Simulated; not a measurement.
PbF$_{2}$: several calculations on one system

Part 1: Scan

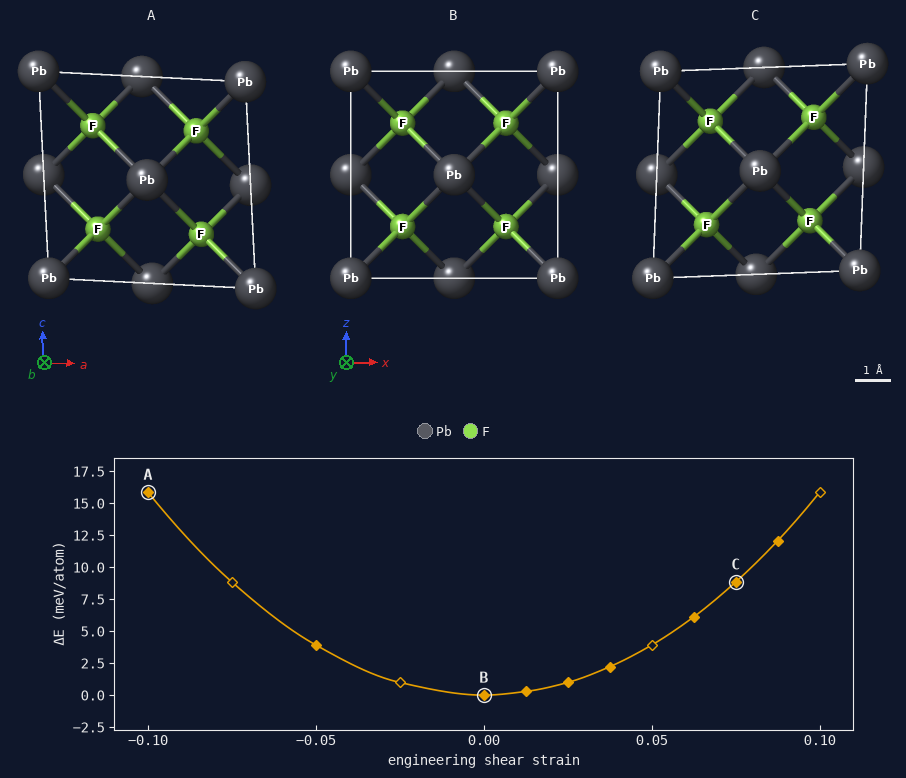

Energy scan for solid PbF2 (Fm-3m), in which the cell is strained in shear in the xz plane, with the atoms kept at their fractional coordinates. x, y and z are the Cartesian axes of the input. The lettered frames are marked on the plot. Hollow markers are points alike by symmetry, not computed again. Style: ball-and-stick. Shown: the conventional cell (4 times the calculation's cell), along the b axis. Lengths and directions refer to the drawn axes.

The calculation used DFT PBEsol, scalar-relativistic, plane waves, PAW. (plane-wave cutoff 420 eV; k-point mesh 8 × 8 × 8; occupations gaussian; smearing width 0.05 eV; no spin polarisation). Energies (free energies at the smearing named) are counted from the cell as listed in its source, which wasn't relaxed.

**Describe the profile.**

The lowest computed point lies at the strain 0.00 (0.0 meV/atom). The unrelaxed reference is under a pressure of −1.5 GPa. The distortion takes the space group from Fm-3m to Immm. At the strain −0.10 the cell of the drawing goes a 5.940 → 5.947 Å, c 5.940 → 5.947 Å, β 90.0° → 95.7°.

Part 2: Scan

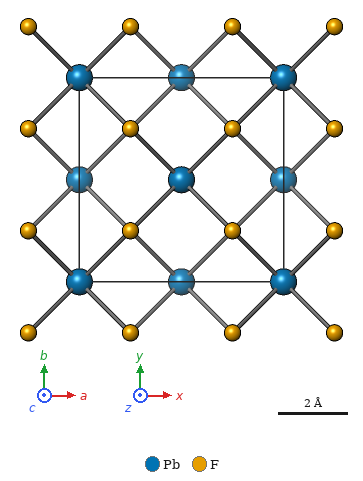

A scan of solid PbF2 (Fm-3m): the cell is strained equally along x and y and separately along z, with the atoms kept at their fractional coordinates. x, y and z are the Cartesian axes of the input. The picture shows the reference cell. The picture is a ball-and-stick view of the conventional cell (4 times the calculation's cell), seen along the c axis. Lengths and directions refer to the drawn axes.

Method: DFT PBEsol, scalar-relativistic, plane waves, PAW. Settings: plane-wave cutoff 420 eV; k-point mesh 8 × 8 × 8; occupations gaussian; smearing width 0.05 eV; no spin polarisation. Energies (free energies at the smearing named) are counted from the cell as listed in its source, which wasn't relaxed.

The input:
```yaml
crystal:
  lattice:
    - [0.0, 2.96985, 2.96985]
    - [2.96985, 0.0, 2.96985]
    - [2.96985, 2.96985, 0.0]
  atoms:
    - { symbol: Pb, position: [0.0, 0.0, 0.0] }
    - { symbol: F, position: [0.25, 0.25, 0.25] }
    - { symbol: F, position: [0.75, 0.75, 0.75] }
basis:
  ecutwfc: 420
kpoints:
  mp_grid: { grid: [8, 8, 8] }
hamiltonian:
  xc: pbesol
scf:
  occupations: { method: gaussian, width: 0.05 }
output:
  forces: true
  stress: true
  eigenvalues: true
```

Launched with:
```bash
dft run input.yaml --threads 1 --pin off --max-ram 1228MiB --backend cpu --events-out ev --progress --plain --runs-dir out
```

> Give the energy at each point on a grid with rows −0.030, −0.015, 0.000, 0.015, 0.030 and columns −0.030, −0.015, 0.000, 0.015, 0.030 (strain along x and y; strain along z).

Rows: strain along x and y; columns: strain along z; values in meV/atom.

```tsv
	−0.030	−0.015	0.000	0.015	0.030
−0.030	19.9	11.7	6.7	4.7	5.6
−0.015	5.4	0.8	−0.9	0.2	3.9
0.000	0.4	−1.1	0.0	3.8	10.0
0.015	4.0	5.1	8.7	14.8	23.1
0.030	15.3	18.6	24.4	32.3	42.5
```

In pairs of (strain along x and y; strain along z): the lowest computed point lies at (0.000, −0.015) (−1.1 meV/atom), the highest at (0.030, 0.030) (42.5 meV/atom). The valley is tilted: raising the in-plane strain is made harder by raising the strain along z (cross term 0.57 of the geometric mean of the two curvatures). Over the ranges scanned the energy rises more along the first axis, the in-plane strain. The pressure runs from −6.4 GPa at (0.030, 0.030) to 6.4 GPa at (−0.030, −0.030).

Part 3: Energy map

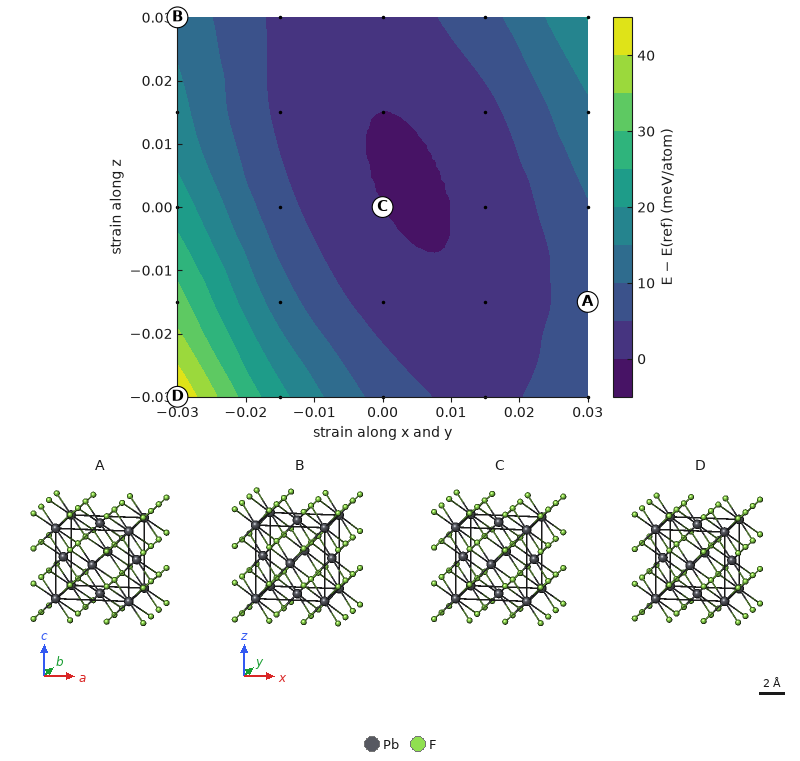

A scan of crystalline PbF₂ (Fm-3m): the cell is strained equally along x and y and separately along z, with the atoms kept at their fractional coordinates. x, y and z are the Cartesian axes of the input. The map is interpolated between the computed points (dots). The lettered frames are marked on it. The picture is a ball-and-stick view of the conventional cell (4 times the calculation's cell), seen slightly off an axis. Lengths and directions refer to the drawn axes.

All numbers below come from DFT PBE+D3(BJ), scalar-relativistic, plane waves, PAW. (plane-wave cutoff 420 eV; k-point mesh 8 × 8 × 8; occupations gaussian; smearing width 0.05 eV; no spin polarisation). Energies (free energies at the smearing named) are counted from the cell as listed in its source, which wasn't relaxed.

Where is the lowest point of the map, and what else does it tell?

In pairs of (strain along x and y; strain along z): the lowest computed points lie at (0.000, 0.000), (0.000, 0.015) (0.0 meV/atom), the highest at (−0.030, −0.030) (44.5 meV/atom). The valley is tilted: raising the in-plane strain is made harder by raising the strain along z (cross term 0.59 of the geometric mean of the two curvatures). Over the ranges scanned the energy rises more along the first axis, the in-plane strain. The pressure runs from −3.9 GPa at (0.030, 0.030) to 9.2 GPa at (−0.030, −0.030). The frames lie at A (0.030, −0.015): 7.5 meV/atom, B (−0.030, 0.030): 13.4 meV/atom, C (0.000, 0.000): 0.0 meV/atom, D (−0.030, −0.030): 44.5 meV/atom.

Wall-clock times with 3 atoms in the input, where recorded: PBE+D3(BJ) single point (25 runs), 1.7 to 3.5 s each; PBEsol single point (33 runs), 2 to 5.8 s each. They ran on one thread (processor not recorded). This isn't a like-for-like benchmark. The program was a development build.
